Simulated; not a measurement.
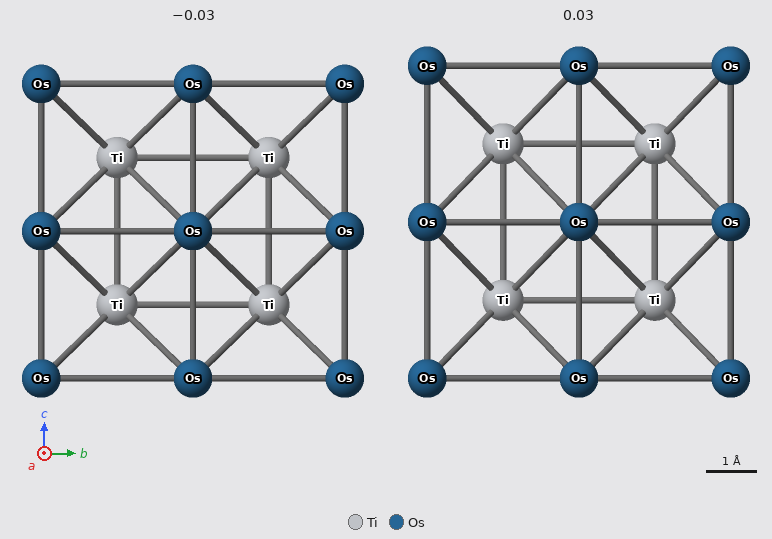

Crystalline TiOs (set up in Pm-3m), under strain along c alone (the other axes held, atoms fixed by symmetry), with energies (extrapolated to zero smearing) counted from the relaxed crystal, which is the row at zero. The picture shows the first and the last member. A ball-and-stick model of the cell of the calculation, repeated 1 × 2 × 2 with one cell outlined, seen along the a axis.

Computed with an electronic-structure code: DFT PBEsol, scalar-relativistic, plane waves, PAW. Settings: plane-wave cutoff 420 eV; k-point mesh 18 × 18 × 18; occupations gaussian; smearing width 0.1 eV; no spin polarisation.

| strain | energy (meV/atom) | a (Å) | c (Å) |
| --- | --- | --- | --- |
| −0.03 | 20.96 | 3.062 | 2.970 |
| −0.02 | ? | ? | ? |
| −0.01 | 2.18 | 3.062 | 3.031 |
| 0.0 | 0.00 | 3.062 | 3.062 |
| 0.01 | 2.20 | 3.062 | 3.093 |
| 0.02 | 8.49 | 3.062 | 3.123 |
| 0.03 | 18.59 | 3.062 | 3.154 |

Estimate the missing row from the others, and compare with the calculation.

Answer. A parabola through three neighbouring rows (−0.03, −0.01, 0.0) gives, with Lagrange weights, (0.3333)(20.96) + (1.0000)(2.18) + (−0.3333)(0.00) = 9.17 meV/atom. The calculation gives 9.04 meV/atom (a = 3.062 Å, c = 3.001 Å). The estimate is 0.13 meV/atom too high. From the first member to the last: Ti–Ti 2.970 → 3.154 Å, Os–Os 2.970 → 3.154 Å, Os–Ti 2.626 → 2.679 Å.

The whole series:

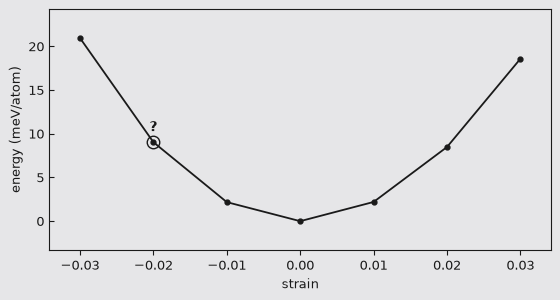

Whether another phase lies lower wasn't checked.

Cost: 7 of the runs behind this (PBEsol single point; inputs of 2 atoms) took 7.3 to 19 s of wall time each (median 13 s), on one thread of AMD EPYC 7R43 (Zen 3). Launch command: `dft run input.yaml --threads 1 --pin off --max-ram 2560MiB --backend cpu --events-out ev --progress --plain --runs-dir out`. The hosts were shared with other jobs. The program was a development build.
